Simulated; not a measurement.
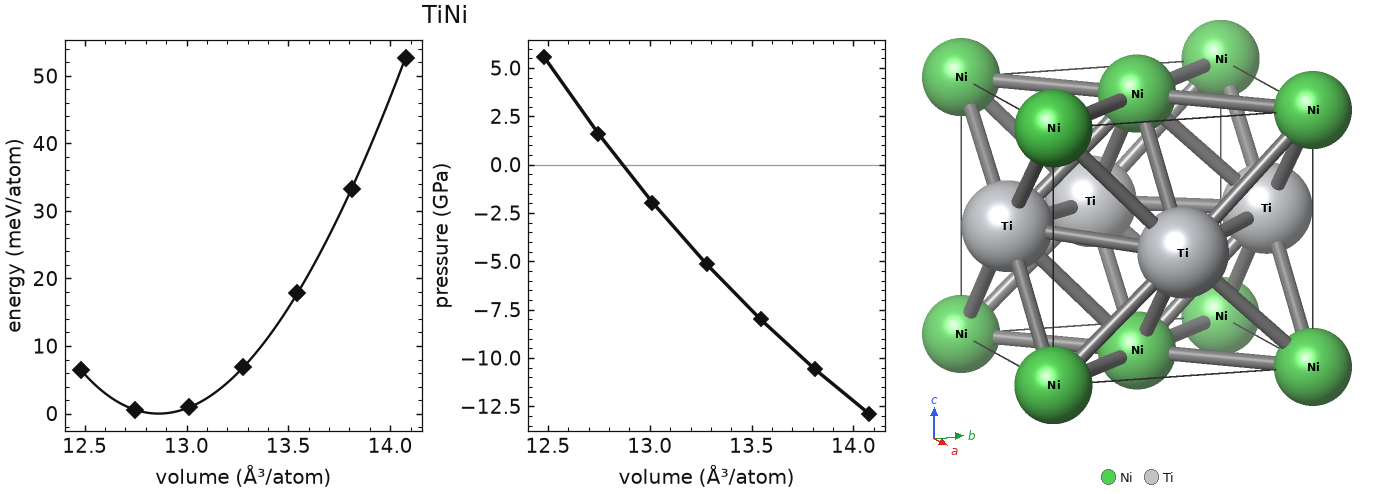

The picture above shows the energy and pressure against volume for TiNi, space group P4/nmm (No. 129). The conventional cell is drawn beside the plot.

The given structure:
```
Ni Ti
1.0
     3.82195    0.00000    0.00000
     0.00000    3.82195    0.00000
     0.00000    0.00000    3.63625
Ni Ti
2 2
Direct
  0.00000 0.00000 0.00000
  0.50000 0.50000 0.00000
  0.50000 0.00000 0.51920
  0.00000 0.50000 0.48080
```

Method: plane-wave DFT, collinear spins; energies at scaled volumes of the given cell, shape and fractions fixed, counted from the fit's minimum, third-order Birch-Murnaghan fit. Level: PBEsol, collinear spin.

```tsv
setting	value
k mesh	7×7×7
occupations	Fermi–Dirac
smearing width	0.05 eV
potentials	built-in PAW
wave cutoff	420 eV
density cutoff	1680 eV
```

**How stiff is the solid, and where is its volume at rest?**

A third-order Birch–Murnaghan fit gives V0 = 12.86 Å³/atom, B0 = 173 GPa and B′ = 4.2.

**What does the pressure do across the range?**

It falls from 5.55 GPa at volume 12.48 Å³/atom to −12.88 GPa at 14.08 Å³/atom, and changes sign near 12.87 Å³/atom.

Note: the atomic fractions, and in a volume scan the shape, are frozen while scaling, which makes layered, chain and framework solids too stiff.

A run of the PBEsol equation of state behind this (4 atoms in its input) took 2.4 min on one thread of Intel Xeon at 2.3 GHz. The host was shared with other jobs. The program was a development build.
